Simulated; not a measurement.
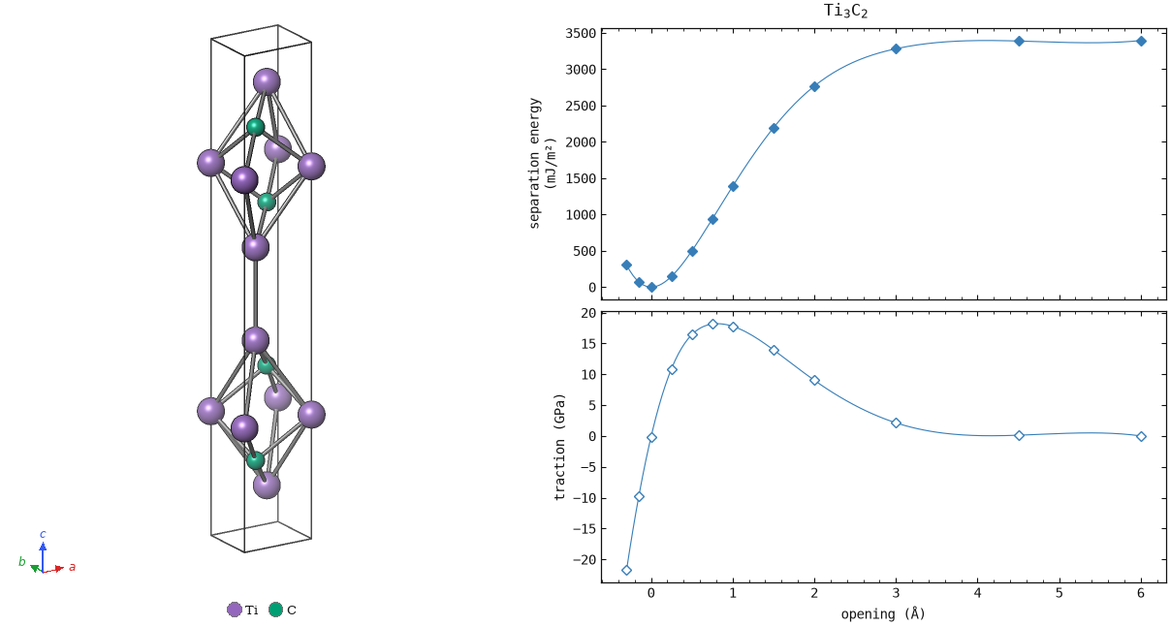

Plotted: separation energy and traction against opening for Ti₃C₂, space group P6_3/mmc (No. 194). The cell is drawn beside the plot.

The given structure:
```yaml
crystal:
  lattice:
    - [-3.04209, 0.00000, 0.00000]
    - [-1.52104, -2.63453, 0.00000]
    - [0.00000, 0.00000, 14.98465]
  atoms:
    - { symbol: Ti, position: [0.33333, 0.33333, 0.59379] }
    - { symbol: Ti, position: [0.66667, 0.66667, 0.09379] }
    - { symbol: Ti, position: [0.66667, 0.66667, 0.90621] }
    - { symbol: Ti, position: [0.33333, 0.33333, 0.40621] }
    - { symbol: Ti, position: [0.00000, 0.00000, 0.75000] }
    - { symbol: Ti, position: [0.00000, 0.00000, 0.25000] }
    - { symbol: C, position: [0.66667, 0.66667, 0.66438] }
    - { symbol: C, position: [0.33333, 0.33333, 0.16438] }
    - { symbol: C, position: [0.66667, 0.66667, 0.33562] }
    - { symbol: C, position: [0.33333, 0.33333, 0.83562] }
```

Calculation: rigid opening of a crystal across a plane by lengthening cell vector c along the normal, one cut a cell, unrelaxed, by plane-wave density functional theory with PAW datasets, free energies less that of the undisturbed cell; scalar-relativistic. Level: PBEsol, no spin polarisation.

wave cutoff 420 eV; k mesh 15×15×3; occupations Gaussian; smearing width 0.15 eV; k shift (0, 0, 0) (mesh steps); start relaxed; height of the cut 0 (fraction of cell vector c).

> What work of separation does the curve reach?

The energy levels off at about 3390 mJ/m², the work of separating the two rigid halves, or 1700 mJ/m² for each new face on average.

> Does the undistorted structure sit at the bottom of the curve?

Yes: the energy rises on both sides of the starting structure, which is therefore a minimum along this path.

> Read off the course of the traction.

It goes from −21.77 GPa at opening −0.30 Å to 0.01 GPa at 6.00 Å, not monotonically, with a high of 18.14 GPa at 0.75 Å.

Run times: 12 of the runs behind this (PBEsol single point; inputs of 10 atoms) took 14 to 32 s of wall time each (median 23 s), on 2 threads of AMD EPYC 7R43 (Zen 3). Launch command: `dft run input.yaml --threads 2 --pin off --max-ram 5120MiB --backend cpu --events-out ev --progress --plain --runs-dir out`. The hosts were shared, so the times are rough. The program was a development build.
